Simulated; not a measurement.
System: Cu (space group P6_3/mmc).

How it was computed, with an electronic-structure code: plane-wave DFT, no spin polarisation; energies at scaled volumes of the given cell, shape and fractions fixed, counted from the fit's minimum, third-order Birch-Murnaghan fit. All runs: no spin polarisation.

```json
{"setting": "k mesh", "value": "8×8×4"}
{"setting": "occupations", "value": "Fermi–Dirac"}
{"setting": "smearing width", "value": "0.05 eV"}
{"setting": "potentials", "value": "built-in PAW"}
{"setting": "wave cutoff", "value": "420 eV"}
{"setting": "density cutoff", "value": "1680 eV"}
```

Predict the energy against volume, with one curve for each functional. The cases: PBE0; HSE06.

The fitted equilibrium volumes, smallest first, are PBE0 12.040, HSE06 12.068 Å³/atom. The fitted bulk moduli, smallest first, are PBE0 123.5, HSE06 124.9 GPa.

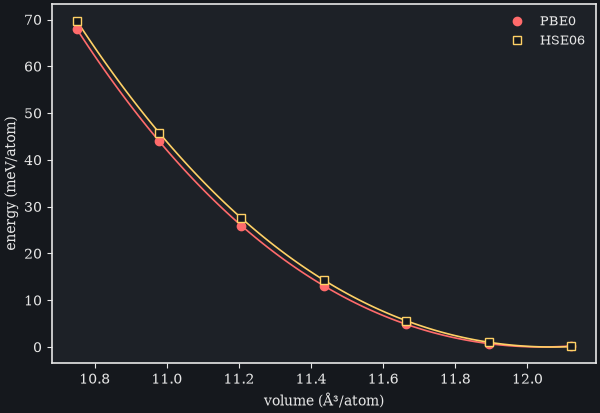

Caveats: coarse k mesh; the atomic fractions, and in a volume scan the shape, are frozen while scaling, which makes layered, chain and framework solids too stiff.

Time and hardware: 16 timed runs behind this (inputs of 2 atoms) took 16 s to 3 min of wall time each (median 24 s), on 2 threads of AMD EPYC 7R13 (Zen 3), plus one NVIDIA H100 GPU for 14 of the runs. The hosts were shared, and the program was a development build.
